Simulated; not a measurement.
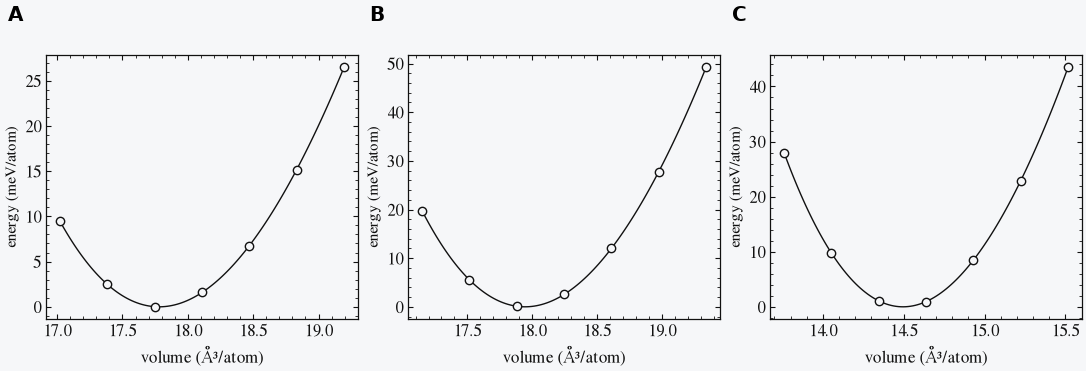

Each panel shows the energy against volume for one of these solids: LuAl₃, Pm-3m (No. 221); P₂W, Cmc2_1 (No. 36); WS₂, P6_3/mmc (No. 194).

How it was computed, with an electronic-structure code: all-electron LAPW DFT, no spin polarisation; energies at scaled volumes of the given cell, shape and fractions fixed, counted from the fit's minimum, third-order Birch-Murnaghan fit. Level: PBEsol.

**Which panel belongs to which solid?**

A is LuAl₃ (energy from 0.01 meV/atom to 26.48 meV/atom, V0 17.78 Å³/atom, B0 86.6 GPa); B is WS₂ (energy from 0.12 meV/atom to 49.23 meV/atom, V0 17.94 Å³/atom, B0 166 GPa); C is P₂W (energy from 0.94 meV/atom to 43.49 meV/atom, V0 14.49 Å³/atom, B0 219 GPa).

For P₂W, limits of the calculation: the atomic fractions, and in a volume scan the shape, are frozen while scaling, which makes layered, chain and framework solids too stiff.

For WS₂, limits of the calculation: the atomic fractions, and in a volume scan the shape, are frozen while scaling, which makes layered, chain and framework solids too stiff.

Time and hardware: 3 timed runs behind this (PBEsol equation of state; inputs of 4 to 6 atoms) needed 46 s to 14 min of wall time each, on 2 to 4 threads of Arm Neoverse V1 or Arm Neoverse V2. The hosts were shared with other jobs. The program was a development build.
